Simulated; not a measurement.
Input

```
crystal:
  lattice:
    - [2.7875264555, 1.6093791495, 4.9128735407]
    - [-2.7875264555, 1.6093791495, 4.9128735407]
    - [0.0, -3.2187582989, 4.9128735407]
  atoms:
    - { symbol: In, position: [0.1426842863, 0.1426842863, 0.1426842863] }
    - { symbol: In, position: [0.3573157137, 0.3573157137, 0.3573157137] }
    - { symbol: In, position: [0.8573157137, 0.8573157137, 0.8573157137] }
    - { symbol: In, position: [0.6426842863, 0.6426842863, 0.6426842863] }
    - { symbol: O, position: [0.5465624697, 0.25, 0.9534375303] }
    - { symbol: O, position: [0.25, 0.9534375303, 0.5465624697] }
    - { symbol: O, position: [0.9534375303, 0.5465624697, 0.25] }
    - { symbol: O, position: [0.4534375303, 0.75, 0.0465624697] }
    - { symbol: O, position: [0.0465624697, 0.4534375303, 0.75] }
    - { symbol: O, position: [0.75, 0.0465624697, 0.4534375303] }
basis:
  ecutwfc: 420
kpoints:
  mp_grid: { grid: [6, 6, 6] }
hamiltonian:
  xc: pbe
scf:
  occupations: { method: gaussian, width: 0.02 }
output:
  forces: true
  stress: true
  eigenvalues: true
  write_density: true
  write_potential: true
  elf: true
  volumetric_format: npy
relax:
  adjacent_minimum: "off"
  f_tol: 0.01
  max_steps: 80
  cell: { stress_tol: 0.05 }
```

Command:

```sh
dft run input.yaml --threads 1 --pin off --max-ram 2560MiB --backend cpu --events-out ev --progress --plain --runs-dir out
```

Below, planes, directions and counts refer to the conventional cell (a = 5.58 Å, b = 5.58 Å, c = 14.76 Å, α = 90.00°, β = 90.00°, γ = 120.00°).

The fields are those of the relaxed geometry.

Space group R-3c; a structure from a database of computed crystals, not necessarily the ambient phase; started from the database_167 prototype, which need not be the ambient phase.

All numbers below come from an electronic-structure code, DFT PBE, scalar-relativistic, plane waves, PAW.

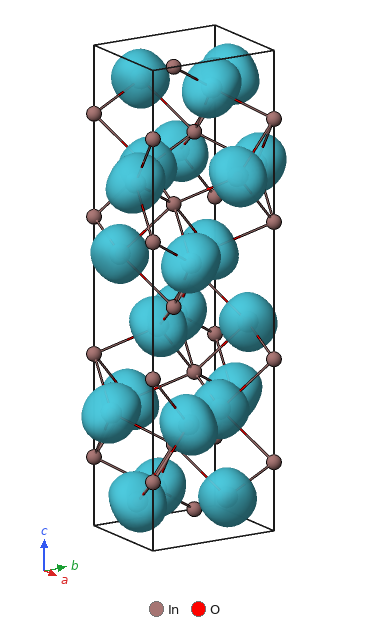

In$_{2}$O$_{3}$. Isosurface of the ELF at 0.65 (cyan), seen slightly off an axis. Only the valence region is drawn (cores and ρ < 0.01 e/Å³ removed). Sticks mark near contacts.

Identify the bonds, lone pairs and shells in this picture.

Answer. The surface consists of 18 regions wrapped around O (the valence shell of each), counted in one cell of 30 atoms. Regions shared between cells count once. Along the contacts the grid gives the following. In–O (2.16 Å): the ELF peaks at about 0.80 in the valence shell of O, 0.6 Å from its nucleus, and is about 0.15 at the midpoint: no shared electron pair shows on this line. In–O (2.29 Å): the ELF peaks at about 0.85 in the valence shell of O, 0.6 Å from its nucleus, and drops to about 0.15 between the two atoms; no shared electron pair shows on this line.

Time and hardware: the PBE cell relaxation behind this (10 atoms in its input) needed 28 s of wall time on one thread of Intel Xeon 6975P-C (Granite Rapids), with a peak memory of 0.53 GiB. The host was shared with other jobs. The program was a development build.
